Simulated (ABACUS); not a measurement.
**A series of single points on RbCl**

System: RbCl (Fm-3m, 2 atoms in the cell).
Method: Kohn-Sham DFT of a periodic cell, PBE, PseudoDojo NC SR 0.4.1 PBE standard, no spin polarisation (ABACUS 3.10.1).

The 7 runs differ only in the geometry, by an even scaling of the cell at fixed fractional positions. The structure derives from an entry of the Crystallography Open Database.

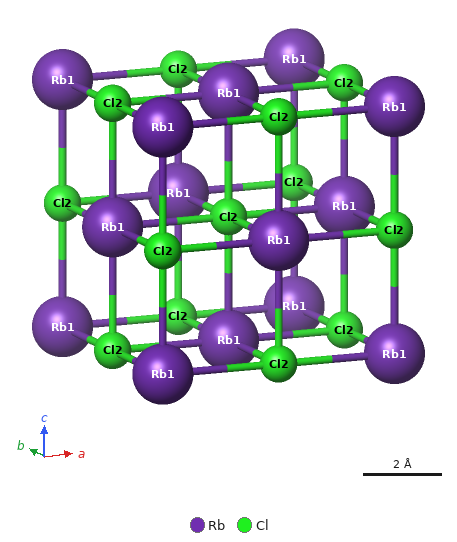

Figure 1. The structure of run 4 (ball-and-stick view of the cell 4 times as large as that of the calculation, set on its symmetry axes, seen slightly off an axis; atoms are numbered from 1 in the order of the input).

## Input file of run 4
```
INPUT_PARAMETERS
suffix              RbCl
calculation         scf
basis_type          lcao
pseudo_dir          ./
orbital_dir         ./
symmetry            1
dft_functional      pbe
ecutwfc             100
pseudo_rcut         10
nspin               1
nbands              12
ks_solver           genelpa
smearing_method     fd
smearing_sigma      0.00367493
scf_thr             1e-07
scf_nmax            100
mixing_type         broyden
mixing_beta         0.7
cal_force           1
cal_stress          1
out_mul             1
```

## File STRU of run 4
```
ATOMIC_SPECIES
Rb 85.4678 Rb.upf
Cl 35.4500 Cl.upf

NUMERICAL_ORBITAL
Rb_confined-atom_10au_3s2p1d.orb
Cl_confined-atom_7au_2s2p1d.orb

LATTICE_CONSTANT
1.8897261246

LATTICE_VECTORS
0.0000000000 3.2740000000 3.2740000000
3.2740000000 0.0000000000 3.2740000000
3.2740000000 3.2740000000 0.0000000000

ATOMIC_POSITIONS
Direct

Rb
0.0
1
0.0000000000 0.0000000000 0.0000000000 1 1 1

Cl
0.0
1
0.5000000000 0.5000000000 0.5000000000 1 1 1
```

## File KPT of run 4
```
K_POINTS
0
Gamma
7 7 7 0 0 0
```

Command:
```bash
OMP_NUM_THREADS=1 mpirun -np 4 abacus > log
```

Run 6 differs from it as follows:
```diff
-0.0000000000 3.2740000000 3.2740000000
-3.2740000000 0.0000000000 3.2740000000
-3.2740000000 3.2740000000 0.0000000000
+0.0000000000 3.3170838881 3.3170838881
+3.3170838881 0.0000000000 3.3170838881
+3.3170838881 3.3170838881 0.0000000000
```

## Results, with one run withheld

```csv
run,volume per atom (Å³),"free energy per atom, from the lowest run given (meV)",pressure (GPa),gap on the mesh (eV)
1,32.989,34.70,2.76,5.38
2,33.690,23.85,2.20,5.31
3,34.392,15.33,1.70,5.24
4,35.094,8.89,1.25,5.17
5,35.796,4.32,0.85,5.11
6,36.498,?,?,?
7,37.200,0.00,0.16,4.98
```

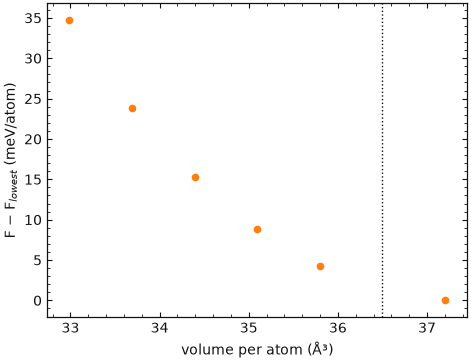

Figure 2. Free energy per atom of the runs given; the dotted line marks run 6.

What should run 6 give?

A cubic polynomial in V^(−2/3) (the Birch–Murnaghan form), fitted to the 6 runs given, misses them by under 0.01 meV per atom. With x = V^(−2/3) − 0.09379 Å⁻², it reads F = 11.215 + 4938.4 x + 5.4708e+05 x² + 2.8016e+06 x³ (meV per atom). At run 6 it gives 1.42 meV per atom, and the run itself gives 1.42. The slope of the fit gives a pressure −dF/dV of 0.49 GPa there, and the run prints 0.49 GPa. The fit has no minimum inside this range. The gap on the mesh goes, without turning, from 5.38 eV in run 1 to 4.98 eV in run 7; run 6 has 5.04 eV. These are gaps of this functional on this mesh, which can miss the band edges; they aren't the measured gap.

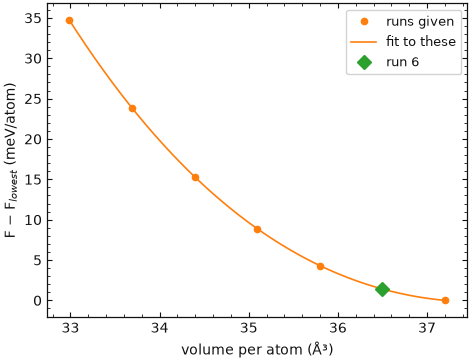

Figure 3. The fit and the withheld run.

## Some lines of the output (run 6)
```
[...]
 E_Fermi        0.2323589592         3.1614058267
 E_Fermi        0.2145014347         2.9184417409
 E_Fermi        0.2151491392         2.9272542132
 E_Fermi        0.2154265869         2.9310290822
 E_Fermi        0.2157909919         2.9359870673
 E_Fermi        0.2158119181         2.9362717820
 E_Fermi        0.2158345280         2.9365794063
 E_Fermi        0.2158282280         2.9364936895
 E_KS(sigma->0) -87.2327293283       -1186.8621709560
 E_Fermi        0.2158285150         2.9364975953
 final etot is -1186.862171 eV
 EFERMI = 2.9364975953 eV
 TOTAL-PRESSURE: 4.866365 KBAR
 !FINAL_ETOT_IS -1186.8621709560150066 eV
```

Notes: Points of doubt noted for this run: home made orbitals.

Wall-clock times with 2 atoms in the input: PBE single point, 5.3 s; PBE equation of state (6 runs), 5.1 to 5.7 s each. They ran on 4 MPI ranks of Intel Xeon Platinum 8581C (Emerald Rapids). Each time covers all that its run computed. The hosts were shared with other jobs, which can slow a run.
